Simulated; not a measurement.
CaZrF6

Input file:

```
crystal:
  lattice:
    - [0.0, 4.3027852334, 4.3027852334]
    - [4.3027852334, 0.0, 4.3027852334]
    - [4.3027852334, 4.3027852334, 0.0]
  atoms:
    - { symbol: Ca, position: [0.5, 0.5, 0.5] }
    - { symbol: Zr, position: [0.0, 0.0, 0.0] }
    - { symbol: F, position: [0.764493041, 0.235506959, 0.235506959] }
    - { symbol: F, position: [0.235506959, 0.764493041, 0.764493041] }
    - { symbol: F, position: [0.235506959, 0.764493041, 0.235506959] }
    - { symbol: F, position: [0.764493041, 0.235506959, 0.764493041] }
    - { symbol: F, position: [0.235506959, 0.235506959, 0.764493041] }
    - { symbol: F, position: [0.764493041, 0.764493041, 0.235506959] }
kpoints:
  mp_grid: { grid: [6, 6, 6] }
hamiltonian:
  xc: r2scan
scf:
  occupations: { method: fermi_dirac, width: 0.02 }
relax:
  f_tol: 0.005
  cell: {}
output:
  write_density: true
  write_potential: true
  elf: true
  volumetric_format: npy
```

Launched as:

```sh
dft run input.yaml --threads 4 --pin off --max-ram 5529MiB --backend cpu --events-out ev --progress --plain --runs-dir out
```

Below, planes, directions and counts refer to the conventional cell (a = 8.53 Å, b = 8.53 Å, c = 8.53 Å, α = 90.00°, β = 90.00°, γ = 90.00°).

The fields are those of the run's last geometry, not of the input's.

Space group Fm-3m; a cell that goes back to a database of computed crystals (as listed there, or changed since), not necessarily the ambient phase; started from the database structure prototype, which need not be the ambient phase.

Method: DFT, r2SCAN, plane waves, PAW.

Core electrons are frozen (PAW), and the valence fields are smoothed inside the atomic spheres.

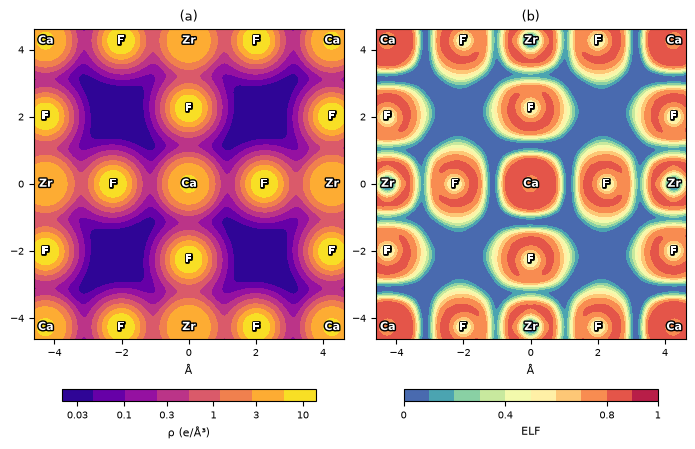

Figure 1. (a) valence electron density; (b) ELF on the (100) plane of the conventional cell.

Interpret the plot.

- The plane passes through Ca, Zr and F nuclei.
- Zr–F (2.01 Å): ρ at the midpoint is about 0.74 e/Å³; the ELF peaks at about 0.80 in the valence shell of F, 0.6 Å from its nucleus, and drops to about 0.15 between the two atoms (no localised pair shows between them).
- Ca–F (2.25 Å): ρ at the midpoint is about 0.28 e/Å³; the ELF is about 0.05 at the midpoint (a largely ionic contact).
- Between the atoms the lowest density in this plane is 0.005 e/Å³.
- The features right at Ca and Zr lie inside the PAW spheres, where the map follows smoothed inner orbitals and isn't to be read closely.

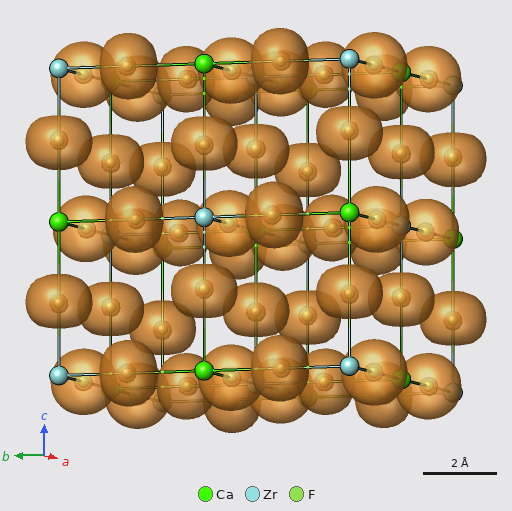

Figure 2. Isosurface of the ELF at 0.65 (orange), seen at an oblique angle. Only the valence region is drawn (cores and ρ < 0.01 e/Å³ removed). Sticks mark near contacts.

Identify the bonds, lone pairs and shells in this picture.

At this value the surface marks out 24 regions wrapped around F (the valence shell of each), counted in one cell of 32 atoms. Any copies at cell faces, edges or corners count once.

Metal or insulator at this level of theory?

It is gapped, with a Kohn–Sham gap of 7.7 eV at the computed k-points (the band edges may lie off the mesh, which would make the gap smaller).

Time and hardware: the r2SCAN relaxation behind this (8 atoms in its input) took 30 s (wall time) on 4 threads of Arm Neoverse N1, with a peak memory of 0.93 GiB. The host was shared with other jobs. The program was a development build.
